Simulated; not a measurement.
The calculation's input:

```
crystal:
  lattice:
    - [1.397149, -2.600516, 0.0]
    - [1.397149, 2.600516, 0.0]
    - [0.0, 0.0, 2.698231]
  atoms:
    - { symbol: Ge, position: [0.5, 0.5, 0.0] }
hamiltonian:
  xc: { exchange: pbe, correlation: pbe, exx: { coeff: 0.25, omega: 0.6 } }
  pseudopotentials: { kind: paw }
kpoints:
  mp_grid: { grid: [6, 6, 5] }
scf:
  occupations: { method: fermi_dirac, width: 0.05 }
output:
  forces: true
  stress: true
  eigenvalues: true
  write_density: true
  write_potential: true
  elf: true
  volumetric_format: npy
```

Launched as:

```sh
dft run input.yaml --threads 2 --pin off --max-ram 5632MiB --backend cpu --events-out ev --progress --plain --runs-dir out
```

Below, planes, directions and counts refer to the conventional cell (a = 2.79 Å, b = 5.20 Å, c = 2.70 Å, α = 90.00°, β = 90.00°, γ = 90.00°).

Space group Cmmm; a cell that goes back to a database of computed crystals (as listed there, or changed since), not necessarily the ambient phase.

These are results of an electronic-structure code, Kohn-Sham DFT of a periodic cell, HSE06 form with a typed share of exact exchange, built-in PAW, not measurements.

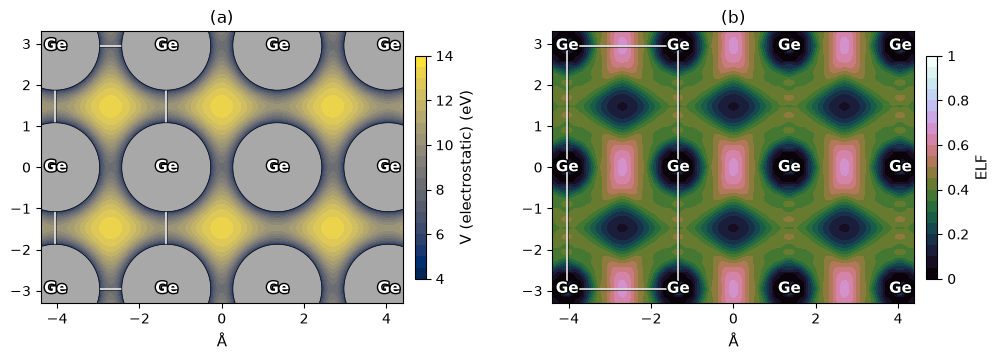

Ge. (a) electrostatic potential energy of an electron; (b) electron localisation function on the (11̄0) plane of the conventional cell. Grey discs cover the atomic cores in the potential map.

Core electrons are frozen (PAW), and the valence fields are smoothed inside the atomic spheres.

### What does the map show?

- Atoms in the plane: Ge.
- Ge–Ge (2.70 Å): the ELF peaks at about 0.65 between the atoms.
- Outside the cores the potential energy rises away from the atoms and is highest about 2.0 Å from the nearest atoms; its zero is arbitrary.

### Does the calculation make it a metal, or give it a gap?

It is gapless in this calculation (a metal or semimetal).

Time and hardware: a run of the calculation behind this took 7.8 s on 2 threads of Arm Neoverse V2, with a peak memory of 0.59 GiB. The host was shared, so the time is rough. The program was a development build.
